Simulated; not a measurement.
# Fermi surface of YSi (space group Cmcm, No. 63)

Input file:

```yaml
crystal:
  lattice:
    - [2.14329902, -5.28377383, 0.0]
    - [2.14329902, 5.28377383, 0.0]
    - [0.0, 0.0, 3.83365494]
  atoms:
    - { symbol: "Y", position: [0.14062782, 0.85937218, 0.75] }
    - { symbol: "Y", position: [0.85937218, 0.14062782, 0.25] }
    - { symbol: Si, position: [0.42447612, 0.57552388, 0.75] }
    - { symbol: Si, position: [0.57552388, 0.42447612, 0.25] }
basis:
  ecutwfc: 420
kpoints:
  mp_grid: { grid: [10, 10, 10] }
hamiltonian:
  xc: pbe
scf:
  occupations: { method: gaussian, width: 0.05 }
output:
  forces: true
  eigenvalues: true
  eigenstates:
    nscf_kmesh: { grid: [18, 18, 18] }
    top_band: c6
    de_dk: true
    localisation: true
  stress: true
checkpoint:
  write: ck
  compress: false
  write_wavefunctions: false
  write_every: 100000
```

Launched as:

```sh
dft run input.yaml --threads 1 --pin off --max-ram 3072MiB --backend cpu --events-out ev --progress --plain --runs-dir out
```

Computed with DFT PBE, scalar-relativistic, plane waves, PAW; levels and slopes on a dense k mesh at the converged density. No spin polarisation. The levels come from a k mesh of 18×18×18 points. Unrelaxed database geometry. The cell comes from a database of computed structures, not from a measurement.

Part 1: The sheets

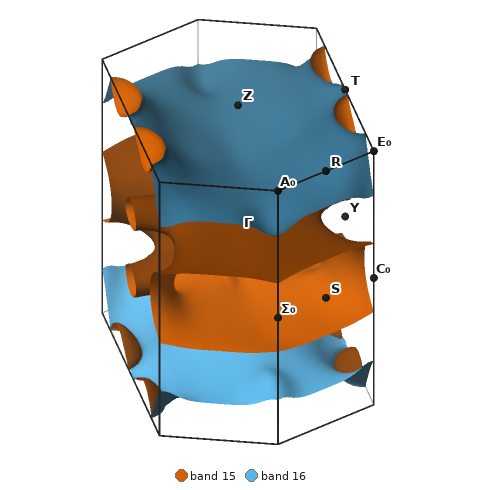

The figure shows the computed Fermi surface of this crystal. Each colour is one band. The brighter face of a sheet looks towards empty states.

Q: Summarise the topology of this Fermi surface.

A: Two bands cross the Fermi level.

Band 15: two hole pockets on the E₀–T line (each 0.33 % of the zone) and an open sheet between a filled part that runs through the repeated zones in all directions and an empty one that does so in two.
Band 16: an open sheet between a empty part that runs through the repeated zones in all directions and a filled one that does so in two and specks under 0.04 % of the zone, which the mesh doesn't resolve and which may come from the interpolation.
A pocket cut by a face of the zone is counted once with the part on the opposite face.

Part 2: Weight on the atoms

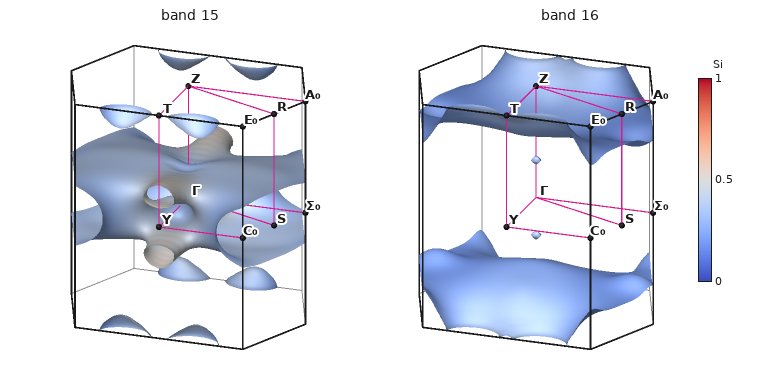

Fermi surface of this crystal, coloured by the weight of the states on Si (Voronoi cells).

Q: How much Si character do the sheets have, and what else?

A: Band 15: Y (61 %) and Si (39 %). Band 16: Y (74 %) and Si (26 %).

Part 3: Nesting

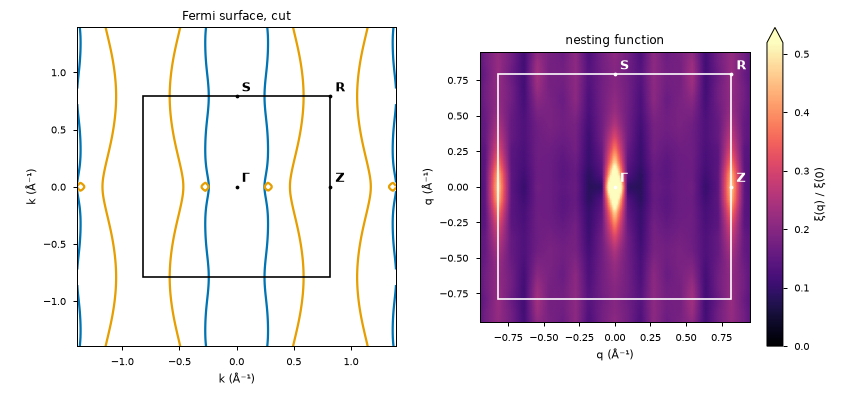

This crystal: a cut of the Fermi surface and the nesting function ξ(q) = Σ δ(ε_k) δ(ε_k+q) over all sheets (each δ a Gaussian as wide as the level changes between mesh points, at least 0.03 eV; heights depend on it), both in the plane through Γ, Z and S.

Q: Where does the nesting function have its highest maximum apart from q = 0?

A: The highest maximum lies at Z, at q = (0.00, 0.00, −0.50) in units of the primitive reciprocal vectors. It reaches 0.47 of the value at q = 0, against a mean of 0.17. A peak of ξ alone doesn't prove an instability there.

Part 4: Cuts and bands

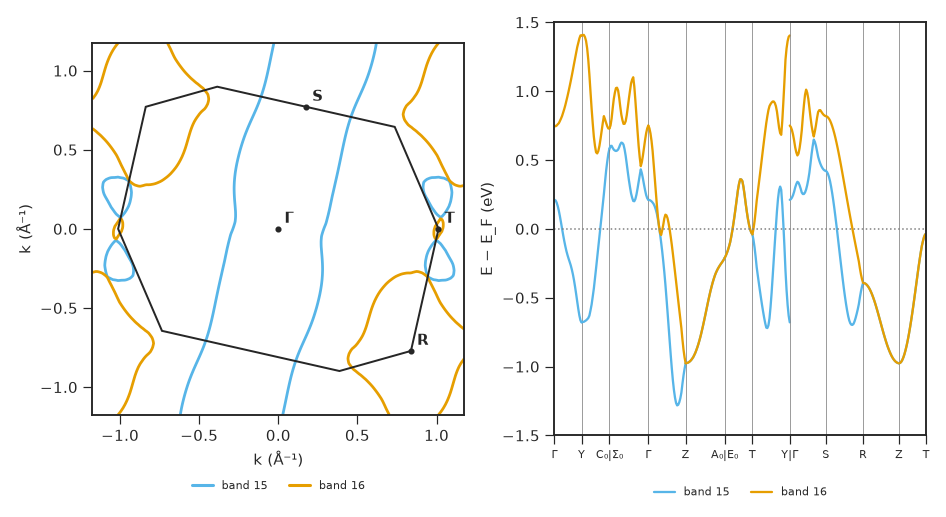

This crystal: cut through the Fermi surface in the plane through Γ, T and S, and the bands that cross the Fermi level.

Q: Give each band's level at the labelled points, in eV from the Fermi level.

A:
| band | Γ | Y | T | Z | S | R |
| --- | --- | --- | --- | --- | --- | --- |
| band 15 | +0.21 | −0.68 | −0.04 | −0.98 | +0.42 | −0.39 |
| band 16 | +0.75 | +1.40 | −0.04 | −0.98 | +0.82 | −0.39 |

Negative values are filled states.

Spin-orbit coupling is left out; with Y it can split, shift or remove sheets. Necks and pockets thinner than about two mesh steps aren't resolved, so separate pockets may in truth be joined.

Cost: 60 s on 1 thread of Intel(R) Xeon(R) Platinum 8488C (Sapphire Rapids), on a shared host, peak memory 1.1 GiB.
